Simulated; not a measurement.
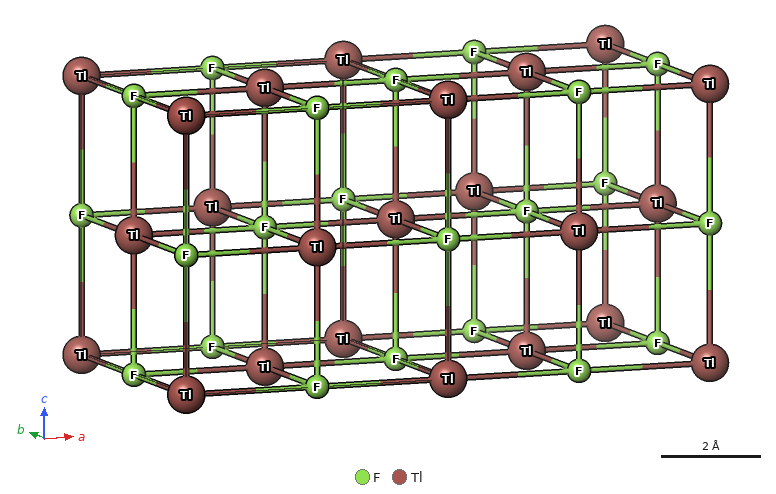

Drawn in the ball-and-stick manner and seen slightly off an axis. A block of 2×1×1 cells is shown, with one drawn cell (a repeat of the simulation cell) in solid outline.

TlF, a = 5.72 Å, b = 5.72 Å, c = 5.73 Å, α = 90.00°, β = 90.00°, γ = 90.00°.

All computed values are from DFT, PBE-D3(BJ), plane waves, PAW. Settings: an energy cutoff of 420 eV, k-points about 0.25 Å⁻¹ apart, Fermi-Dirac smearing of 0.02 eV, no spin polarisation.

Does it come out as a metal, or with a gap?

Answer. A semiconductor at this level, with a gap of 2.31 eV, direct.

The initial geometry was a structure as deposited in the Crystallography Open Database. It was relaxed with the program, DFT, PBE-D3(BJ), plane waves, PAW.

The PBE-D3(BJ) relaxation behind this (2 atoms in its input) took 23 s of wall time on 2 threads of Arm Neoverse V1. The host was shared, so the time is rough. The program was a development build.
